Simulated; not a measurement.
CrB$_{2}$: several calculations on one system

### Relaxation

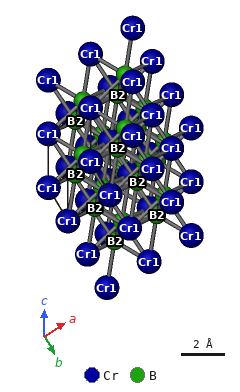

This is the input geometry for a relaxation of a crystal of CrB₂ (set up in P6/mmm). A ball-and-stick model of the cell of the calculation, repeated 2 × 3 × 2 with one cell outlined, seen from a free direction.

Case: volume × 0.97, shape and atoms relaxed.

Method: DFT r2SCAN, scalar-relativistic, plane waves, PAW.

Input file:
```yaml
crystal:
  lattice:
    - [2.9501294359, 0.0, 0.0]
    - [-1.475064718, 2.5548870359, 0.0]
    - [0.0, 0.0, 3.0239900895]
  atoms:
    - { symbol: Cr, position: [0.0, 0.0, 0.0], spin: 2.18 }
    - { symbol: B, position: [0.3333333333, 0.6666666667, 0.5] }
    - { symbol: B, position: [0.6666666667, 0.3333333333, 0.5] }
basis:
  ecutwfc: 500
kpoints:
  mp_grid: { grid: [18, 18, 14] }
hamiltonian:
  xc: r2scan
scf:
  occupations: { method: gaussian, width: 0.1 }
output:
  forces: true
  stress: true
  eigenvalues: true
  populations: true
magnetization:
  spin_polarized: true
relax:
  adjacent_minimum: "off"
  f_tol: 0.01
  max_steps: 30
  cell: { stress_tol: 0.1, fix: [volume] }
```

Launched with:
```bash
dft run input.yaml --threads 1 --pin off --max-ram 2560MiB --backend cpu --events-out ev --progress --plain --runs-dir out
```

### Predict the outcome.

The atoms keep their places relative to the cell (all moves are under 0.005 Å). The drawn cell changes at constant volume: a = b 2.950 → 2.956 Å (+0.2 %), c 3.024 → 3.011 Å (−0.4 %). The space group stays P6/mmm (No. 191). After 2 accepted moves (3 points after the start) the energy has fallen by 0.3 meV per atom. All forces vanish by symmetry, so only the cell relaxes. Pressure: 8.30 GPa at the start and 7.98 GPa at the end. The SCF was repeated once at an unchanged geometry on a basis and grid sized afresh for the cell, which shifted the energy by less than 0.05 meV per atom at most. The run took 2.5 min on 1 thread of Arm Neoverse V1 (shared host), peak memory 0.58 GiB.

History of the run:

```csv
step,"E − E(0), meV/atom","pressure, GPa",note
0,0.00,8.30,
1,-0.24,8.05,
2,-0.26,7.98,
3,-0.26,7.98,"same geometry, new basis"
```

### Relaxation

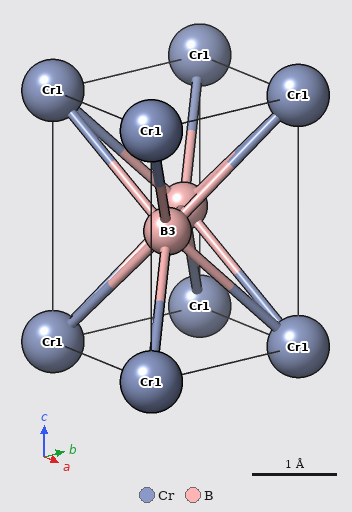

Starting structure of solid CrB2 (set up in P6/mmm). The picture is a ball-and-stick view of the cell of the calculation, seen slightly off an axis.

All numbers below come from DFT r2SCAN, scalar-relativistic, plane waves, PAW.

Input
```yaml
crystal:
  lattice:
    - [2.9700019705, 0.0, 0.0]
    - [-1.4850009853, 2.5720971558, 0.0]
    - [0.0, 0.0, 3.07]
  atoms:
    - { symbol: Cr, position: [0.0, 0.0, 0.0], spin: 2.02 }
    - { symbol: B, position: [0.3333333333, 0.6666666667, 0.5] }
    - { symbol: B, position: [0.6666666667, 0.3333333333, 0.5] }
basis:
  ecutwfc: 500
kpoints:
  mp_grid: { grid: [18, 18, 14] }
hamiltonian:
  xc: r2scan
scf:
  occupations: { method: gaussian, width: 0.1 }
output:
  forces: true
  stress: true
  eigenvalues: true
  populations: true
magnetization:
  spin_polarized: true
relax:
  adjacent_minimum: "off"
  f_tol: 0.005
  max_steps: 80
  cell: { stress_tol: 0.05 }
```

Run as
```bash
dft run input.yaml --threads 1 --pin off --max-ram 2560MiB --backend cpu --events-out ev --progress --plain --runs-dir out
```

Q: What does the optimiser find from here?

A: No atom moves by more than 0.005 Å relative to the cell. The volume changes by +0.2 %, with a = b 2.970 → 2.980 Å (+0.3 %), c 3.070 → 3.055 Å (−0.5 %). Near-neighbour distances that change, for instance: B2–B3 1.715 → 1.721 Å. The space group stays P6/mmm (No. 191). Over 3 accepted moves (4 points after the start) the energy falls by 0.5 meV per atom. All forces vanish by symmetry, so only the cell relaxes. Pressure: 1.00 GPa at the start and 0.02 GPa at the end. At 1 point the geometry stayed and the basis and grid were re-selected for the new cell (energy shift of less than 0.05 meV per atom at most each time).

Step by step:

```
step  E − E(0), meV/atom  pressure, GPa  volume, Å³/atom                      note
   0                0.00           1.00            7.817                          
   1               -0.48           0.32            7.826                          
   2               -0.50           0.06            7.831                          
   3               -0.50           0.02            7.832                          
   4               -0.51           0.02            7.832  same geometry, new basis
```

### A change

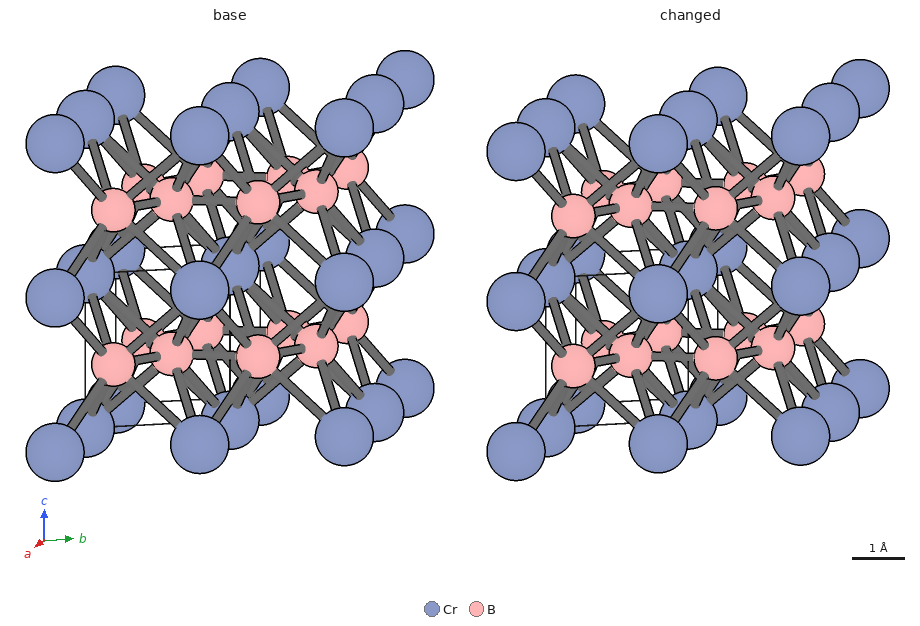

Left: crystalline CrB2 (set up in P6/mmm). Right: the same structure after one change, at the same scale. Style: ball-and-stick. Shown: the cell of the calculation, repeated 2 × 2 × 2 with one cell outlined, slightly off an axis.

These are results of an electronic-structure code, DFT r2SCAN, scalar-relativistic, plane waves, PAW, not measurements. Settings: plane-wave cutoff 500 eV; k-point mesh 18 × 18 × 14; occupations gaussian; smearing width 0.1 eV; collinear spin.

Question: Which change leads from the left to the right?

Answer: The volume is changed by −6.0 %. The cell's shape and the atoms are relaxed at that volume.

Question: And its effect?

Answer: Cell: a = b 2.980 → 2.931 Å (−1.7 %), c 3.055 → 2.969 Å (−2.8 %). Volume −6.0 %. The atoms keep their places relative to the cell (all moves are under 0.005 Å). Some distances before and after: B–Cr 2.301 → 2.251 Å, B–B 1.721 → 1.692 Å. The space group stays P6/mmm (No. 191). It costs 24.3 meV per atom. The pressure goes from 0.0 to 17.2 GPa. The absolute magnetisation per cell goes from 2.31 to 2.14 μB (net moment 2.00 and 1.90 μB).
